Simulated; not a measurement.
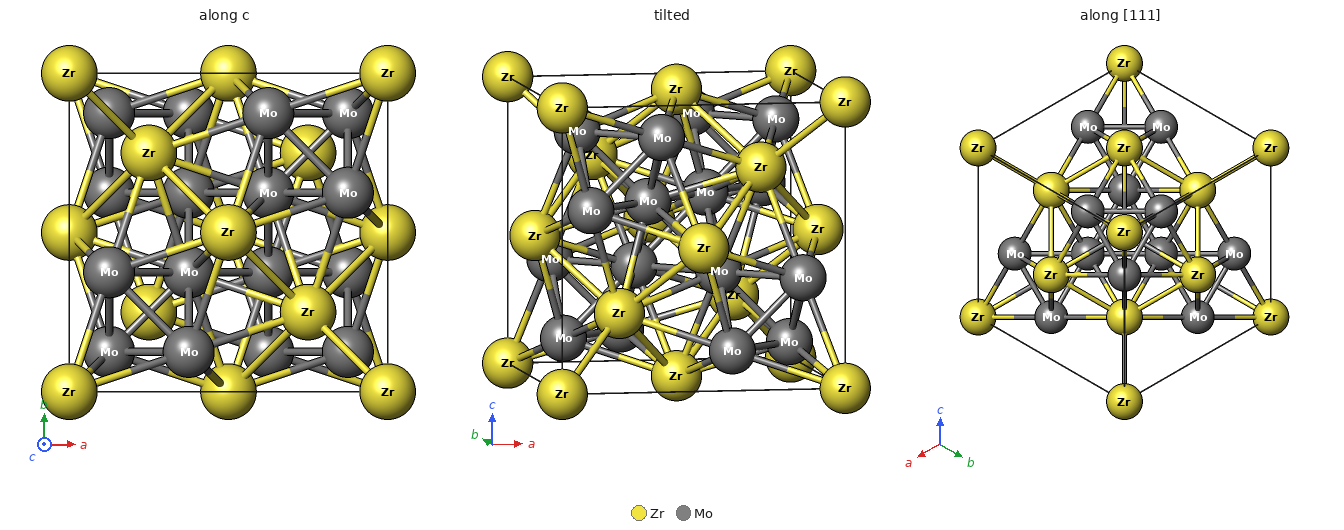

Drawn in the ball-and-stick manner and seen along the c axis, slightly off an axis and along [111]. Atoms at the boundary of the conventional unit cell (the box) are drawn once for each face, edge or corner they touch.

Find the formula by counting the atoms in the cell.

ZrMo₂. The cell holds 8 Zr, 16 Mo, counting shared atoms by their share.

Space group?

Fd-3m (No. 227), with Zr on 8a and Mo on 16d.

Which known structure type is this?

Cubic Laves phase (C15, MgCu₂ type).

Give the coordination environment of Mo.

Six Zr and six Mo.

In how many dimensions do the bonds extend?

The bonds build a three-dimensional framework.

Where the cell comes from: a structure as deposited in the Crystallography Open Database. No relaxation was applied. It was run through an electronic-structure code as a DFT input.

The run behind this (6 atoms in its input) took 54 s of wall time on one thread (processor not recorded). The program was a development build.
